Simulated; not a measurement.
```xyz
16
Lattice="5.3342 0.0000 0.0000 0.0000 5.3342 0.0000 0.0000 0.0000 10.6525" Properties=species:S:1:pos:R:3 pbc="T T T"
Cu    0.0000    0.0000    5.3262
Cu    2.6671    2.6671    0.0000
Cu    0.0000    2.6671    2.6631
Cu    2.6671    0.0000    7.9894
Cu    2.6671    0.0000    2.6631
Cu    0.0000    2.6671    7.9894
Sb    0.0000    0.0000    0.0000
Sb    2.6671    2.6671    5.3262
S     1.3602    1.3602    1.4061
S     4.0273    4.0273    6.7324
S     4.0273    1.3069    3.9201
S     1.3602    3.9740    9.2464
S     1.3069    1.3069    6.7324
S     3.9740    3.9740    1.4061
S     1.3069    4.0273    3.9201
S     3.9740    1.3602    9.2464
```

Space group I-42m; not relaxed (largest force 0.5 eV/Å); computed pressure about 2 GPa in this cell; the program warned that no starting moments were given; spin-polarised, but the moments vanished.

Computed with DFT, PAW plane waves, r2SCAN.

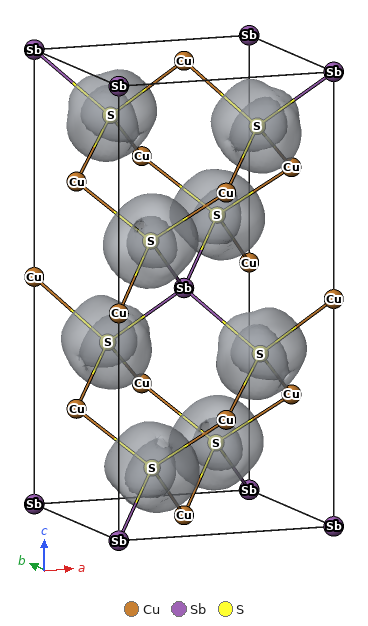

Cu3SbS4. Isosurface of the electron localisation function at 0.75 (grey), seen slightly off an axis. Only the valence region is drawn (cores and ρ < 0.01 e/Å³ removed). Sticks mark near contacts.

Core electrons are frozen (PAW), and the valence fields are smoothed inside the atomic spheres.

Question: Describe the localisation domains.

Answer: The ELF exceeds this value in eight regions wrapped around S (the valence shell of each), counted in one cell of 16 atoms. Regions shared between cells count once. Profiles from the grid: Cu–S (2.27 Å): the ELF peaks at about 0.90 in the valence shell of S, 0.8 Å from its nucleus, and is about 0.45 at the midpoint. Sb–S (2.38 Å): the ELF peaks at about 0.80 in the valence shell of S, 0.8 Å from its nucleus, and is about 0.65 at the midpoint.

Run time: the run behind this (8 atoms in its input) needed 4 min (wall time) on one thread of Intel Xeon Platinum 8375C (Ice Lake). Command: `dft run input.yaml --threads 1 --pin off --max-ram 2560MiB --backend cpu --events-out ev --progress --plain --runs-dir out`. The host was shared, so the time is rough. The program was a development build.
